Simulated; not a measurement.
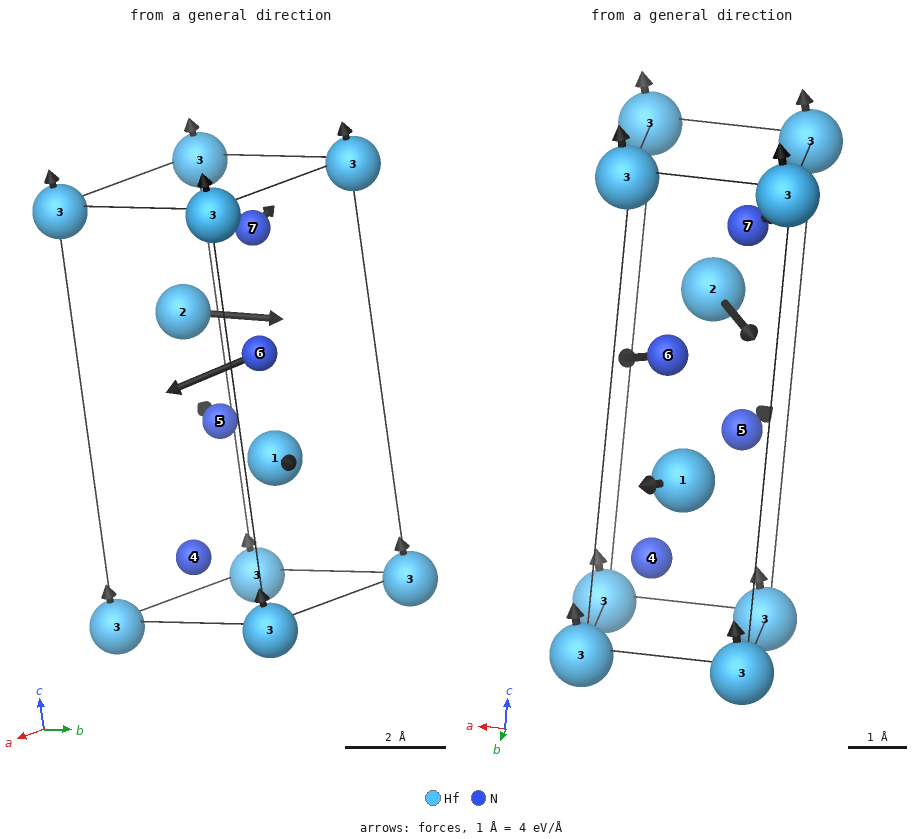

Crystal structure, spheres-only style, seen from two general directions. Lines trace the edges of the cell (the run's own, in a reduced setting). The arrows are the computed forces on the atoms.

System: Hf3N4. Run with an electronic-structure code, DFT PBEsol, scalar-relativistic, plane waves, PAW and these settings: E_cut = 420 eV, k-points about 0.18 Å⁻¹ apart, Gaussian smearing of 0.05 eV, no spin polarisation.

### Would an optimiser stop at this geometry?

No. The atoms still feel forces of up to about 6.9 eV/Å, far above a usual threshold of 0.01 to 0.03 eV/Å.

Provenance: a structure listed in the Materials Project. The cell was then strained or its atoms displaced on purpose. An electronic-structure calculation with the program was run on it.

Time and hardware: the PBEsol single point behind this (7 atoms in its input) took 4 min of wall time on 2 threads of Arm Neoverse V2, with a peak memory of 2.9 GiB. The host was shared with other jobs. The program was a development build.
